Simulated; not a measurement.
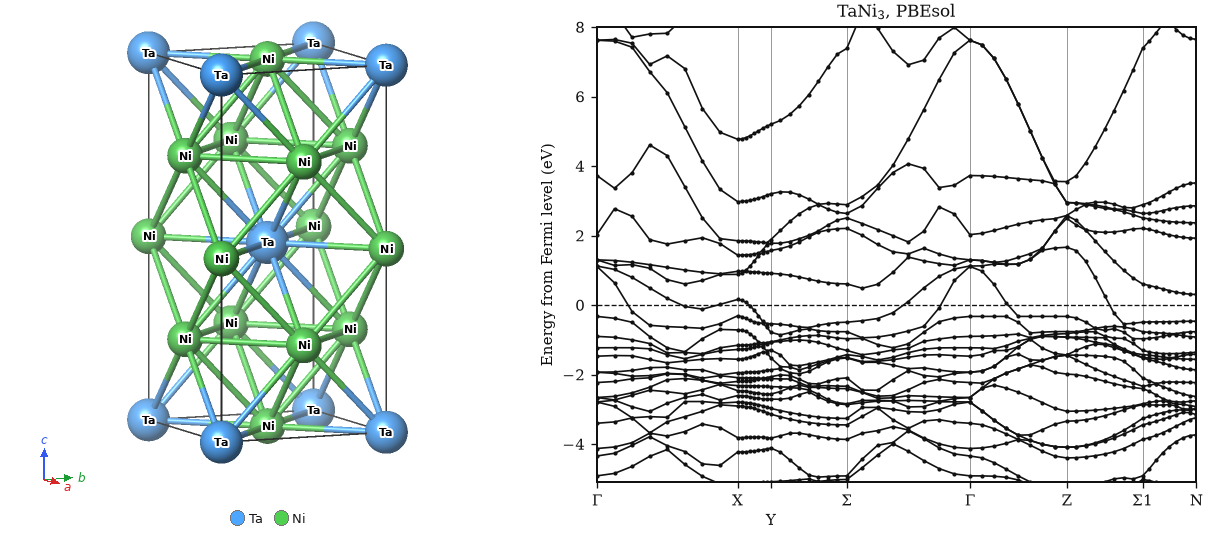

Band structure, beside the structure. Energies are counted from the Fermi level. The path runs straight from each named point to the next.

Structure: TaNi3, space group I4/mmm, 4 atoms in the primitive cell; a = 3.627 Å, c = 7.455 Å (tetragonal axes).

PBEsol, PAW data sets made for the crystal, collinear spin, ferromagnetic start that ends with little or no moment, no spin-orbit coupling, 10×10×10 k mesh, Fermi-Dirac smearing of 0.05 eV.

**Is there a gap at the Fermi level?**

A metal: 2 bands cross the Fermi level along this path.

**On which lines of the path do bands cross the Fermi level?**

Bands cross the Fermi level on Γ–X, X–Y, Σ–Γ, Γ–Z and Z–Σ1, and not on Y–Σ and Σ1–N.

**Which levels at X lie nearest to the Fermi level?**

At X the nearest levels lie 0.31 eV below and 0.16 eV above the Fermi level.

Spin-orbit coupling is left out, which matters for Ta. The cell is at −7 GPa in this functional. Bands are joined in order of energy, so crossings between the computed points show as kinks or gaps. In reduced coordinates of the cell that was run, X is (0.5, −0.5, 0), Y is (0.5, −0.5, 0.118), Σ is (0.309, −0.309, 0.309), Z is (0.5, 0.5, −0.5), Σ1 is (0.691, 0.309, −0.309) and N is (0.5, 0, 0).

Cost: the PBEsol band structure behind this (4 atoms in its input) took 3.9 min of wall time on 4 threads of Intel Xeon at 2.5 GHz (Skylake/Cascade Lake), with a peak memory of 2.1 GiB. Command: `dft run input.yaml --threads 4 --pin off --max-ram 12288MiB --backend cpu --events-out ev --progress --plain --runs-dir out`. The host was shared, so the time is rough. The program was a development build.
